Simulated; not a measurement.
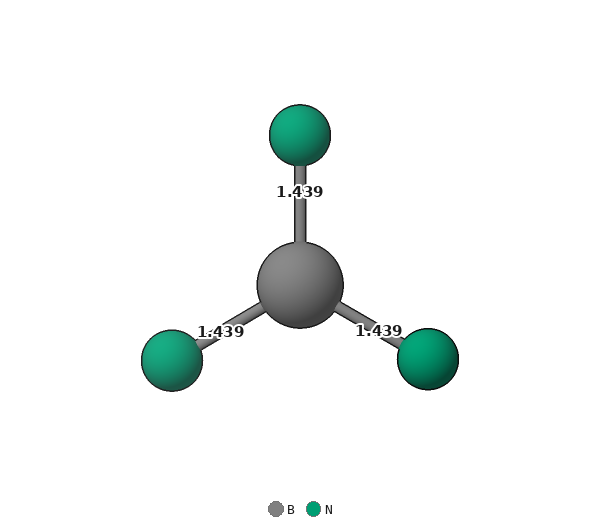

The surroundings of site B1 (at 0.667, 0.333, 0.333) in BN (R3m), with bond lengths in Å.

Source of the atomic positions: the end point of a relaxation at fixed volume with DFT PBE+D3(BJ), scalar-relativistic, plane waves, PAW.

```yaml
crystal:
  lattice:
    - [2.49204, 0.00000, 0.00000]
    - [-1.24602, 2.15817, 0.00000]
    - [0.00000, 0.00000, 8.79141]
  atoms:
    - { symbol: B, position: [0.66667, 0.33333, 0.33341] }
    - { symbol: N, position: [0.00000, 0.00000, 0.33219] }
    - { symbol: B, position: [0.33333, 0.66667, 0.66674] }
    - { symbol: N, position: [0.66667, 0.33333, 0.66552] }
    - { symbol: B, position: [0.00000, 0.00000, 0.00008] }
    - { symbol: N, position: [0.33333, 0.66667, 0.99885] }
```

Bond valence s = exp((R0 − d)/b), R0 fitted to published crystal structures with b = 0.37 Å; R0 in Å: B3+–N 1.483.

Q: Calculate the bond-valence sum of B1 from the bonds drawn.

A: 3 × 1.126 = 3.38 v.u., against a formal valence of 3: overbonded (bonds short for this ion) by 0.38.

Q: And over the whole structure?

A:
```
site              x, y, z  formal valence  bond-valence sum  difference
  B1  0.667, 0.333, 0.333              +3              3.52        0.52
  N1  0.000, 0.000, 0.332              −3              3.52        0.52
```

These sums include all anions within 5 Å. The global instability index (root mean square of the differences over all atoms) is 0.52 v.u.: above 0.2, which by the usual rule of thumb marks a strained structure, or a parameter that doesn't suit the bond. Cells relaxed with PBE tend to have slightly long bonds, which would lower such sums; a cell held at other lengths needn't follow.

Run time: the PBE+D3(BJ) fixed-volume relaxation behind this (2 atoms in its input) took 49 s of wall time on one thread of Arm Neoverse V1. The command was `dft run input.yaml --threads 1 --pin off --max-ram 2560MiB --backend cpu --events-out ev --progress --plain --runs-dir out`. The host was shared, so the time is rough. The program was a development build.
